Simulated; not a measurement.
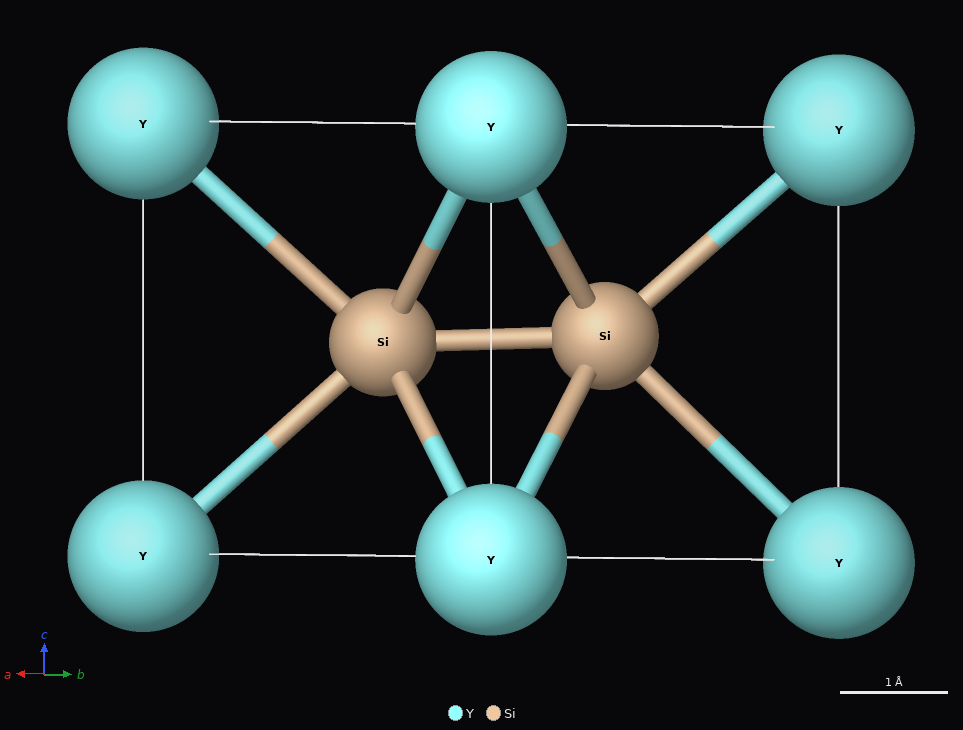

Figure: ball-and-stick view along [110]. The lines enclose the unit cell; boundary atoms appear with their images.

Edges and angles: a = 3.82 Å, b = 3.75 Å, c = 4.07 Å, α = 90.67°, β = 89.71°, γ = 119.62°.

The composition is YSi2.

How do the bonded atoms link up through the crystal?

Answer. The bonds build a three-dimensional framework.

If the small displacements are ignored, what structure is it?

Answer. It is a distorted form of a primitive hexagonal structure, space group P6/mmm (No. 191) within 0.25 Å: AlB₂ type.

The structure comes from a structure as deposited in the Crystallography Open Database. The cell was then strained or its atoms displaced on purpose. A calculation with the program used it as input.

At this level of theory the cell isn't at rest (compressed, at 19 GPa and force components up to 2.3 eV/Å), so its distances can differ from those at equilibrium, the more so the softer the solid.

The PBE single point behind this (3 atoms in its input) took 28 s of wall time on one thread (processor not recorded). The program was a development build.
